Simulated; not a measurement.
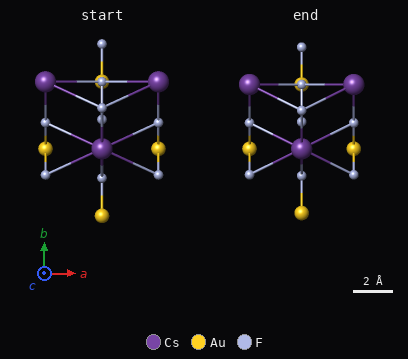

The structure of solid CsAuF4 (built on the database structure type) before (left) and after (right) a relaxation, at one scale.

The picture is a ball-and-stick view of the atoms within 5.0 Å of the atom that moves most (axes of the conventional cell (2 times the calculation's cell)), seen along the c axis. Lengths and directions refer to the drawn axes.

Theory: DFT, r2SCAN, plane waves, PAW. Settings: plane-wave cutoff 500 eV; k-point mesh 6 × 6 × 6; occupations fermi dirac; smearing width 0.02 eV; no spin polarisation; cell and atoms relaxed; force threshold 0.005 eV/Å.

Q: Summarise the run.

A: Over 5 accepted moves (6 points after the start) the energy falls by 15.8 meV per atom. Largest force component: 0.37 eV/Å at the start, 0.0015 eV/Å at the end. Pressure: −2.58 GPa at the start and 0.03 GPa at the end. The SCF was repeated once at an unchanged geometry on a basis and grid sized afresh for the cell, which shifted the energy by 1.4 meV per atom at most. The largest moves relative to the cell, 0.060 Å, are those of F atoms. By element the largest moves are F 0.060 Å, Cs 0.031 Å. Au stays in place. The drawn cell changes as follows: a 5.832 → 5.385 Å (−7.7 %), b 6.920 → 6.638 Å (−4.1 %), c 12.661 → 12.673 Å (+0.1 %); the volume changes by −11.4 %. Some distances before and after: Cs–F 3.488 → 3.293 Å, Cs–F 3.331 → 3.164 Å, Cs–F 3.555 → 3.415 Å, Cs–F 3.153 → 3.072 Å. Bond angles that change, for instance: Cs–F–Cs 122.2° → 116.7°, Cs–F–Cs 113.4° → 109.7°, Cs–F–Cs 122.7° → 126.2°. The space group stays Immm (No. 71). The run took 2.6 min on 1 × NVIDIA H100 80GB HBM3 with 2 threads of AMD EPYC 7R13 Processor (Zen 3), with other jobs on the host, peak memory 1.9 GiB.
